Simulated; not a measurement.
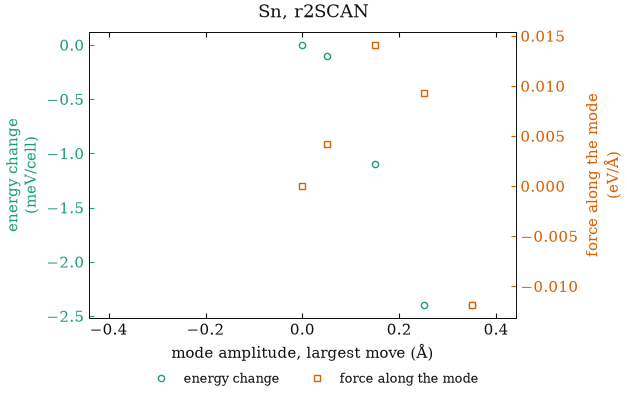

Plotted: energy change and force along the mode against mode amplitude for Sn, space group Im-3m (No. 229).

The given structure:
```yaml
crystal:
  lattice:
    - [-1.89129, 1.89129, 1.89129]
    - [1.89129, -1.89129, 1.89129]
    - [3.78257, 3.78257, 0.00000]
  atoms:
    - { symbol: Sn, position: [0.00000, 0.00000, 0.00000] }
    - { symbol: Sn, position: [0.50000, 0.50000, 0.50000] }
```

Displacement pattern for amplitude 1 (x, y, z for each atom, in the order of the cell):
```json
{"atom": "Sn1", "x": "-0.71", "y": "0.71", "z": "0.00"}
{"atom": "Sn2", "x": "0.71", "y": "-0.71", "z": "0.00"}
```

Method: a normal mode of the cell frozen into a crystal at growing amplitude, by plane-wave density functional theory with PAW datasets, free energies less that of the undisturbed cell; scalar-relativistic. Level: r2SCAN, no spin polarisation.

```json
{"setting": "wave cutoff", "value": "500 eV"}
{"setting": "k mesh", "value": "20×20×12"}
{"setting": "occupations", "value": "Gaussian"}
{"setting": "smearing width", "value": "0.15 eV"}
{"setting": "k shift", "value": "(0, 0, 0) (mesh steps)"}
{"setting": "start", "value": "relaxed"}
```

The points at mode amplitude −0.3, −0.1, 0.2 and 0.4 follow from computed ones by symmetry.

The points at mode amplitude −0.40 Å, −0.30 Å, −0.20 Å, −0.10 Å, 0.10 Å, 0.20 Å, 0.30 Å and 0.40 Å are left out of the plot. What values does the calculation give there?

| mode amplitude, largest move (Å) | energy change (meV/cell) | force along the mode (eV/Å) |
| --- | --- | --- |
| −0.40 | −1.4 | 0.0322 |
| −0.30 | −2.7 | −0.0003 |
| −0.20 | −1.8 | −0.0144 |
| −0.10 | −0.4 | −0.0096 |
| 0.10 | −0.4 | 0.0096 |
| 0.20 | −1.8 | 0.0144 |
| 0.30 | −2.7 | 0.0003 |
| 0.40 | −1.4 | −0.0322 |

Cost: 9 of the runs behind this (r2SCAN single point; inputs of 2 atoms) took 33 to 44 s of wall time each (median 39 s), on 2 threads of Intel Xeon Platinum 8375C (Ice Lake). Launch command: `dft run input.yaml --threads 2 --pin off --max-ram 5120MiB --backend cpu --events-out ev --progress --plain --runs-dir out`. The hosts were shared, so the times are rough. The program was a development build.
